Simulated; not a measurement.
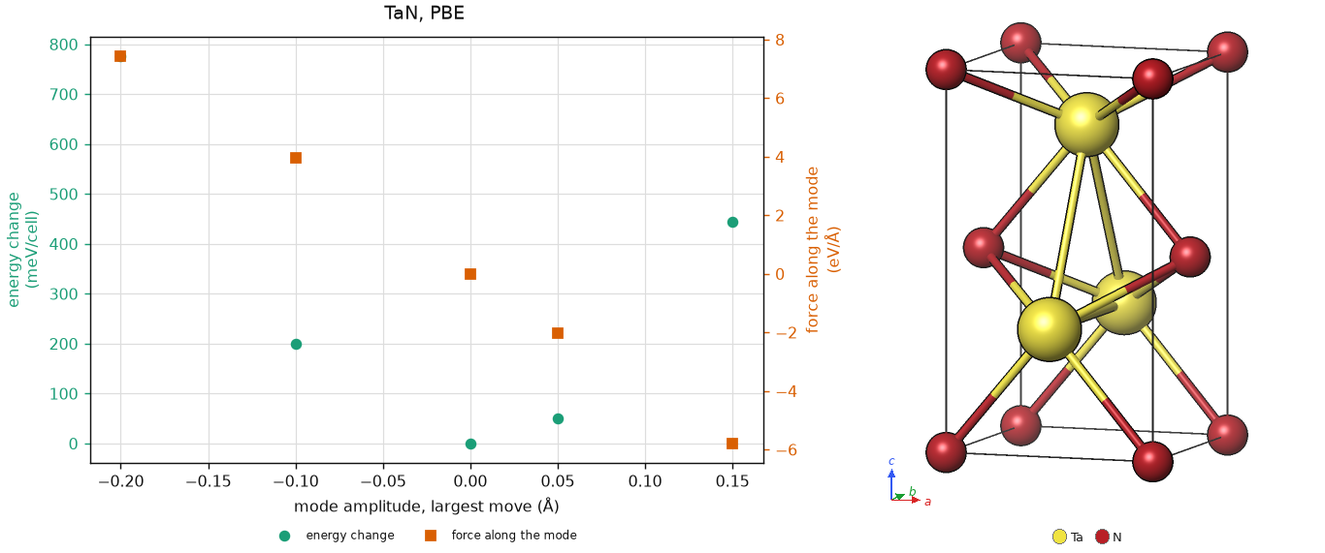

Plotted: energy change and force along the mode against mode amplitude for TaN, space group P-6m2 (No. 187). The cell is drawn beside the plot.

Starting cell:
```xyz
4
Lattice="0.0000 0.0000 2.8978 2.9502 0.0000 0.0000 0.0000 5.1099 0.0000" Properties=species:S:1:pos:R:3 pbc="T T T"
Ta    0.0000    1.7033    1.4489
Ta    1.4751    4.2582    1.4489
N     1.4751    2.5549    0.0000
N     0.0000    0.0000    0.0000
```

Displacement pattern for amplitude 1 (x, y, z for each atom, in the order of the cell):
```
atom      x     y      z
 Ta1   0.71  0.00   0.71
 Ta2  -0.71  0.00  -0.71
  N3   0.27  0.00   0.26
  N4  -0.27  0.00  -0.26
```

Calculation: a normal mode of the cell frozen into a crystal at growing amplitude, by plane-wave density functional theory with PAW datasets, free energies less that of the undisturbed cell; scalar-relativistic. Level: PBE, no spin polarisation.

```csv
setting,value
wave cutoff,420 eV
k mesh,20×20×12
occupations,Gaussian
smearing width,0.15 eV
k shift,"(0, 0, 0) (mesh steps)"
start,relaxed
```

Question: Is the starting structure at a minimum along this coordinate?

Answer: Yes: the energy rises on both sides of the starting structure, which is therefore a minimum along this path.

Question: What does the force along the mode do across the range?

Answer: It falls from 7.4 eV/Å at mode amplitude −0.20 Å to −5.8 eV/Å at 0.15 Å, and changes sign near 0.00 Å.

The computed values:

```
mode amplitude, largest move (Å)  energy change (meV/cell)  force along the mode (eV/Å)
                           -0.20                     776.5                          7.4
                           -0.10                     200.2                          4.0
                            0.00                       0.0                          0.0
                            0.05                      50.4                         -2.0
                            0.15                     444.8                         -5.8
```

Timing: 5 of the runs behind this (PBE single point; inputs of 4 atoms) took 90 s to 3.1 min of wall time each (median 2 min), on 2 threads of AMD EPYC (Zen 3). Launch command: `dft run input.yaml --threads 2 --pin off --max-ram 5120MiB --backend cpu --events-out ev --progress --plain --runs-dir out`. The hosts were shared, and the program was a development build.
